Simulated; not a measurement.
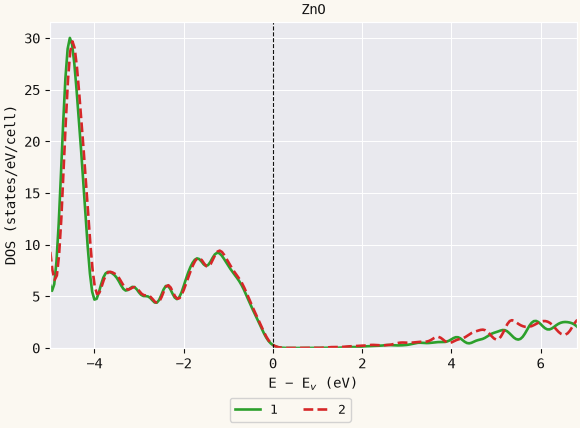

Total densities of states of ZnO, space group P4_2/mnm, 8 atoms in the cell, by two methods on the same cell. The curves are built from the levels of the k mesh with Gaussians 0.3 eV wide, which also blur the band edges. Each is counted from its own valence-band top.

### Which curve is which? The methods: PBE, r2SCAN.

1 is r2SCAN; 2 is PBE. r2SCAN gives a gap of 1.21 eV and PBE gives a gap of 0.81 eV.

Settings. r2SCAN: DFT, r2SCAN, plane waves, PAW, no spin polarisation, 6×6×8 k mesh, 500 eV cutoff. PBE: DFT, PBE, plane waves, PAW, no spin polarisation, 6×6×8 k mesh, 420 eV cutoff.

Cost: of two timed runs behind this (inputs of 8 atoms), the shorter needed 6.2 s of wall time and the longer 15 s, on 4 threads of Arm Neoverse V1. The hosts were shared, and the program was a development build.
